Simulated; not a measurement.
## Single-point calculation, with input and output: SnAu5 (part 1 of 2)

The run: single-point calculation of SnAu5 (slab, 18 atoms in the cell). Method and program: DFT PBE, scalar-relativistic, plane waves, PAW, no spin polarisation.

The structure derives from an entry of the Crystallography Open Database. It belongs to a series of runs on one base structure; here: (0 0 1) slab cut from the bulk. Figures and captions count atoms from 1; the log counts them from 0 in places.

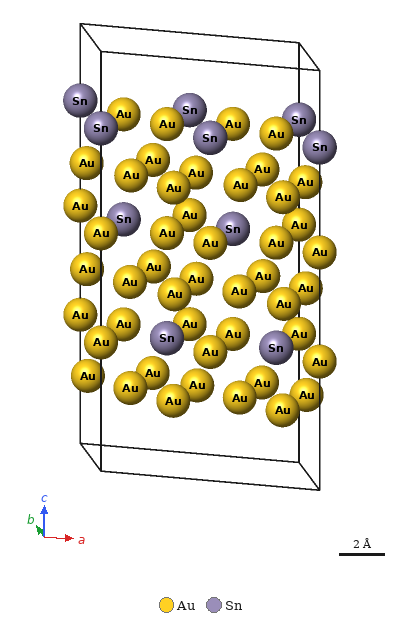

The structure (spheres-only view of the 2 × 1 repeat of the cell, with the vacuum cut short, seen slightly off an axis). An atom can appear more than once, as a periodic image.

### Input
```yaml
crystal:
  lattice:
    - [5.177804306, 0.0, 0.0]
    - [-2.588902153, 4.4841100648, 0.0]
    - [0.0, 0.0, 27.2806076413]
  atoms:
    - { symbol: Au, position: [0.6602234359, 0.9935567693, 0.2749205626] }
    - { symbol: Au, position: [0.0064432307, 0.6666666667, 0.2749205626] }
    - { symbol: Au, position: [0.3333333333, 0.3397765641, 0.2749205626] }
    - { symbol: Au, position: [0.0, 0.0, 0.3622276386] }
    - { symbol: Sn, position: [0.6666666667, 0.3333333333, 0.364498221] }
    - { symbol: Au, position: [0.3333333333, 0.6666666667, 0.3667688035] }
    - { symbol: Au, position: [0.3268901026, 0.3268901026, 0.4540758795] }
    - { symbol: Au, position: [0.6731098974, 0.0, 0.4540758795] }
    - { symbol: Au, position: [0.0, 0.6731098974, 0.4540758795] }
    - { symbol: Au, position: [0.6666666667, 0.3333333333, 0.5413829555] }
    - { symbol: Sn, position: [0.3333333333, 0.6666666667, 0.543653538] }
    - { symbol: Au, position: [0.0, 0.0, 0.5459241205] }
    - { symbol: Au, position: [0.9935567693, 0.6602234359, 0.6332311965] }
    - { symbol: Au, position: [0.3397765641, 0.3333333333, 0.6332311965] }
    - { symbol: Au, position: [0.6666666667, 0.0064432307, 0.6332311965] }
    - { symbol: Au, position: [0.3333333333, 0.6666666667, 0.7205382724] }
    - { symbol: Sn, position: [0.0, 0.0, 0.7228088549] }
    - { symbol: Au, position: [0.6666666667, 0.3333333333, 0.7250794374] }
basis:
  ecutwfc: 420
kpoints:
  mp_grid: { grid: [9, 9, 1] }
hamiltonian:
  xc: pbe
scf:
  occupations: { method: gaussian, width: 0.1 }
output:
  forces: true
  eigenvalues: true
efield:
  axis: 3
  dipole_correction: true
  ramp_width: 0.04
```

Hardware: 8 threads of Arm Neoverse V1, 24 GiB of memory available, shared host.

Command:
```bash
dft run input.yaml --threads 8 --pin off --max-ram 15360MiB --backend cpu --events-out ev --progress --plain --runs-dir out
```

### Log
```
Engine: dft, aarch64-unknown-linux-gnu
Pseudopotentials: kind: paw
Pseudopotential: Au, paw, valence charge 19, recommended cutoff 420 eV (normal), Au.paw
Pseudopotential: Sn, paw, valence charge 14, recommended cutoff 420 eV (normal), Sn.paw
Functional definition: PBE
  parameter kappa = 0.804
  parameter beta = 0.06672455060314922
  exchange = pbe_x(kappa = kappa, mu = beta*pi^2/3)
  correlation = pbe_c(beta = beta)
Crystal: 18 atoms, lattice volume = 633.397 Å³
Basis set: ecut = 420 eV, 12409 PW (Γ), exchange–correlation on 72×72×384 points (8 copies of the dense FFT grid, shifted against one another)
Bands: 197, of which v1, the nominal top of the filled ones, is band 164 counted from 1 (163 counted from 0)
Symmetry: 3 space group operations
Space group: P3 (ITA 143), of the structure as read, at distance tolerance 8.6e-5 Å
k-points: 15 of 81 (time reversal used)
Non-local potential: Au, projectors of the file, l = 0: 3, l = 1: 2, l = 2: 2, l = 3: 1
Non-local potential: Sn, projectors of the file, l = 0: 2, l = 1: 2, l = 2: 2, l = 3: 2
PAW form: soft (Blöchl's): semilocal exchange-correlation on the pseudo side does not see the compensation charge
PAW one-centre angular grid: Au, 590 points (default); XC on 64 Gauss nodes
PAW one-centre angular grid: Sn, 590 points (default); XC on 64 Gauss nodes
Initial density: superposition of atomic densities (neutral atoms: chi_scale 0, normalization atom), corrected by the library's trained network
Initial wavefunctions: pseudopotential atomic-orbital guess
Functional: x = pbe(κ = 0.804, μ = 0.2195149727645171), c = pbe(β = 0.06672455060314922)
SCF iter   1: F=—  HF=-215311.593842 eV  |F-HF|=—  |Δ(HF+E_count)|=         —  Δρ=3.02e-3  dr2=1.41e0  ethr=1.77e-3  p=0.031 e·Å  D=8.80e-3 V/Å  ΔV_dip=-0.24 eV  dr2_dipole=1.93e-1  V_vac-E_F(+/−)=4.59/4.84 eV  ⟨swp⟩=6.5  Hψ=11577  notcnv=0  defer=228
efield: sawtooth ramp at fractional position 0.9800 (placed from the atoms, in the widest stretch of the axis that holds none; the zero of the levels goes with the place), width 0.0400; the density the first Hamiltonian is built on has a dipole p = 0.031 e·Å; the dipole correction subtracts the counter field D = 8.80e-3 V/Å, which shifts the + side's vacuum level by -0.24 eV against the − side's; the planar-averaged density in the ramp window peaks in size at 4.7e-5 e/Å³
preconditioner: auto → LDOS  [metal: Δε(μ)=0.015 eV  Ē_g=11.192 eV  σ=0.100 eV  W_gap=0.09  n_scr=140 (ndim 8)  ℏωp=21.2 eV  f_vac=0.431  D(μ)=5.84/eV (n_scr^D=10)  β→1.0]
SCF iter   2: F=—  HF=-215311.568593 eV  |F-HF|=—  |Δ(HF+E_count)|=   2.52e-2  Δρ=2.08e-3  dr2=1.13e-1  ethr=4.30e-4  p=0.072 e·Å  D=2.05e-2 V/Å  ΔV_dip=-0.56 eV  dr2_dipole=6.79e-6  V_vac-E_F(+/−)=4.79/5.35 eV  ⟨swp⟩=1.9  Hψ=3585  notcnv=0  defer=304
SCF iter   3: F=—  HF=-215311.556433 eV  |F-HF|=—  |Δ(HF+E_count)|=   1.22e-2  Δρ=6.61e-4  dr2=1.16e-2  ethr=3.46e-5  p=0.058 e·Å  D=1.66e-2 V/Å  ΔV_dip=-0.45 eV  dr2_dipole=1.09e-3  V_vac-E_F(+/−)=4.74/5.19 eV  ⟨swp⟩=2.1  Hψ=4126  notcnv=0  defer=304
SCF iter   4: F=—  HF=-215311.554832 eV  |F-HF|=—  |Δ(HF+E_count)|=   1.60e-3  Δρ=1.94e-4  dr2=6.59e-4  ethr=3.54e-6  p=0.063 e·Å  D=1.79e-2 V/Å  ΔV_dip=-0.49 eV  dr2_dipole=9.34e-6  V_vac-E_F(+/−)=4.75/5.24 eV  ⟨swp⟩=2.8  Hψ=4118  notcnv=0  defer=304
SCF iter   5: F=—  HF=-215311.554713 eV  |F-HF|=—  |Δ(HF+E_count)|=   1.20e-4  Δρ=4.85e-5  dr2=2.62e-5  ethr=2.01e-7  p=0.063 e·Å  D=1.79e-2 V/Å  ΔV_dip=-0.49 eV  dr2_dipole=3.30e-6  V_vac-E_F(+/−)=4.75/5.24 eV  ⟨swp⟩=3.0  Hψ=5126  notcnv=0  defer=304
SCF iter   6: F=—  HF=-215311.554855 eV  |F-HF|=—  |Δ(HF+E_count)|=   1.42e-4  Δρ=2.02e-5  dr2=5.97e-6  ethr=8.02e-9  p=0.063 e·Å  D=1.79e-2 V/Å  ΔV_dip=-0.49 eV  dr2_dipole=1.39e-7  V_vac-E_F(+/−)=4.75/5.24 eV  ⟨swp⟩=2.0  Hψ=4545  notcnv=0  defer=275
SCF iter   7: F=—  HF=-215311.554855 eV  |F-HF|=—  |Δ(HF+E_count)|=   6.31e-7  Δρ=5.68e-6  dr2=2.82e-7  ethr=1.83e-9  p=0.063 e·Å  D=1.80e-2 V/Å  ΔV_dip=-0.49 eV  dr2_dipole=6.20e-9  V_vac-E_F(+/−)=4.75/5.24 eV  ⟨swp⟩=2.0  Hψ=3861  notcnv=0  defer=275
SCF iter   8: F=-215311.554855 eV  HF=-215311.554855 eV  |F-HF|=3.57e-8  |Δ(HF+E_count)|=   1.54e-7  Δρ=2.01e-6  dr2=3.80e-8  ethr=3.06e-11  p=0.063 e·Å  D=1.80e-2 V/Å  ΔV_dip=-0.49 eV  dr2_dipole=8.78e-10  V_vac-E_F(+/−)=4.75/5.24 eV  ⟨swp⟩=17.4  Hψ=17440  notcnv=0
SCF 1 converged in 8 iterations: F = -215311.554855 eV  dr2 = 3.80e-8
  greatest PAW one-centre occupation: 1.000 electrons in one spin orbital (limit 2), on the Au atom at site 7 (counted from 0), in its partial waves of l = 0
```

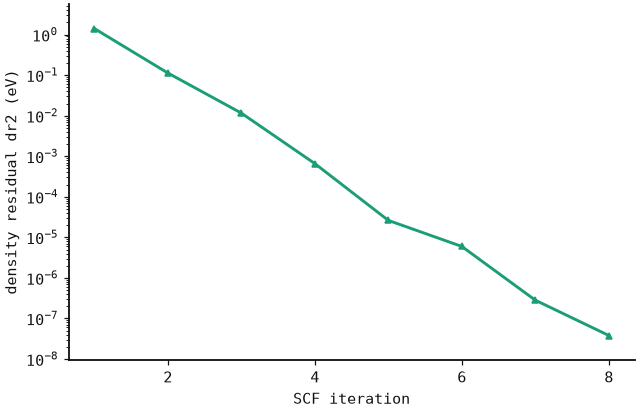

Convergence of the self-consistent field: density residual dr2 against the SCF iteration. The residual falls at every step.

```
SCF converged after 8 iterations
Free energy (F): -215311.554855 eV
Harris-Foulkes:  -215311.554855 eV  (|F-HF|=3.57e-8)
Internal energy: -215311.521656 eV  (E = F + TS)
E sigma→0 (E₀):  -215311.538255 eV
Entropy (-TS):   -0.033200 eV (-1.844 meV/atom)
Fermi energy:    7.348273 eV
Dipole field:    D = 0.018008 V/Å  (p = 0.063033 e·Å, saw-weighted, corrected)
Work function:   Φ+ = 4.7485 eV   Φ− = 5.2397 eV
Levels:          The Fermi level and band energies are counted from a zero that moves with the ramp; work functions are not
--- Per-component energies (eV) ---
  E_band       = -7225.228575
  E_kinetic    = 9620.416369
  E_local      = -445168.974451  (includes V_loc(G=0)·N_el)
  E_nonlocal   = 1016.392063
  E_hartree    = 219103.855910
  E_xc         = -4559.376221
  E_vxc        = -4404.694858  (∫ρ·V_xc dr)
  E_paw        = -158013.281976  (= ΣΔE_a)
  E_vpaw       = -6496.611277  (= ΣTr[D̂ρ^β])
  E_aug_tail   = 0.021210  (compensation charges beyond the density's cutoff)
  E_efield     = 0.000568  (sawtooth field / dipole correction)
  E_vefield    = 0.513552  (∫n·V_field dr)
  E_ewald      = 162689.424874
  E_smearing   = -0.033200  (= −TS)
  E_closure    = 0.000000  (closes the sum)
  Σ components = -215311.554855   (vs F -215311.554855, Δ=0.00e0)
--- Forces (eV/Å), atoms counted from 1 ---
  atom   1  Au     0.00406666     0.12023944    -0.06076963
  atom   2  Au    -0.10616374    -0.05659789    -0.06076963
  atom   3  Au     0.10209708    -0.06364155    -0.06076963
  atom   4  Au     0.00000000     0.00000000     0.23093746
  atom   5  Sn     0.00000000    -0.00000000    -0.08946240
  atom   6  Au    -0.00000000     0.00000000     0.06386732
  atom   7  Au     0.07444033    -0.00184875     0.00342139
  atom   8  Au    -0.03561910     0.06539159     0.00342139
  atom   9  Au    -0.03882123    -0.06354284     0.00342139
  atom  10  Au     0.00000000     0.00000000     0.01856900
  atom  11  Sn     0.00000000    -0.00000000     0.06439754
  atom  12  Au     0.00000000     0.00000000    -0.06943563
  atom  13  Au     0.00146105     0.12193908    -0.12046376
  atom  14  Au    -0.10633287    -0.05970423    -0.12046376
  atom  15  Au     0.10487182    -0.06223485    -0.12046376
  atom  16  Au     0.00000000     0.00000000     0.06933565
  atom  17  Sn     0.00000000     0.00000000     0.23895415
  atom  18  Au     0.00000000    -0.00000000     0.00622638
  max |Σ_I F_I| component: 4.65e-5 eV/Å
--- Band table (eV; the first three rows and the last of 15) ---
  k-point 0: bands = ["-98.2067", "-98.1719", "-98.1457", "-98.1129", "-98.0643", "-98.0592", "-98.0592", "-98.0379", "-98.0327", "-98.0327", "-97.8018", "-97.7513", "-97.5402", "-97.5349", "-97.5349", "-49.6798", "-49.6798", "-49.6625", "-49.6625", "-49.6415", "-49.6060", "-49.6060", "-49.5986", "-49.5849", "-49.5849", "-49.5701", "-49.5544", "-49.5451", "-49.5451", "-49.5395", "-49.5279", "-49.5269", "-49.5269", "-49.5134", "-49.5128", "-49.5128", "-49.5020", "-49.4960", "-49.4813", "-49.4813",
      "-49.4592", "-49.4412", "-49.4412", "-49.4157", "-49.4157", "-49.3035", "-49.3035", "-49.2347", "-49.2347", "-49.1552", "-49.1075", "-49.0472", "-49.0349", "-49.0349", "-49.0221", "-48.9603", "-48.9603", "-48.9444", "-48.9278", "-48.9278", "-14.2998", "-14.2979", "-14.2979", "-14.2916", "-14.2916", "-14.2869", "-14.2865", "-14.2865", "-14.2785", "-14.2785", "-14.1167", "-14.0905", "-14.0905", "-14.0551", "-14.0551", "-2.8933", "-2.4133", "-1.7591", "-0.0947", "0.3500",
      "0.6301", "1.4883", "1.4883", "1.6501", "1.6501", "1.7716", "1.7905", "1.7905", "1.9163", "2.0183", "2.0183", "2.0730", "2.1892", "2.1892", "2.2211", "2.3298", "2.4193", "2.4288", "2.4288", "2.4965", "2.5097", "2.5097", "2.6825", "2.6954", "2.6954", "2.8767", "2.8767", "2.8999", "2.9065", "2.9065", "3.0109", "3.0738", "3.0738", "3.1161", "3.2078", "3.2078", "3.2518", "3.2518", "3.2750", "3.3856",
      "3.3856", "3.4640", "3.5157", "3.5157", "3.5505", "3.6049", "3.6049", "3.6422", "3.6522", "3.6522", "3.7045", "3.7045", "3.7856", "3.8754", "3.8754", "4.0280", "4.1407", "4.1407", "4.3482", "4.3482", "4.4919", "4.4919", "4.5948", "4.5948", "4.6889", "4.6889", "4.7443", "4.7988", "4.8290", "4.8290", "4.9111", "4.9138", "4.9138", "5.0307", "5.0307", "5.3618", "6.3107", "6.5679", "6.9239", "7.1352",
      "8.2858", "8.2858", "8.6283", "8.6283", "9.0350", "9.1091", "9.1091", "9.4647", "9.4647", "9.5656", "9.6655", "9.8204", "9.8545", "9.8545", "10.3458", "10.3458", "10.6454", "10.6454", "10.9215", "11.0700", "11.5619", "11.7177", "11.7177", "11.8255", "12.2949", "12.6732", "12.6732", "12.6919", "12.8096", "13.1937", "13.1937", "13.5434", "13.5434", "13.7066", "13.8696", "14.2991", "14.2992"]
```

The PBE single point behind this (18 atoms in its input) took 35 s of wall time on 8 threads of Arm Neoverse V1. The machine was shared, and the program was a development build.
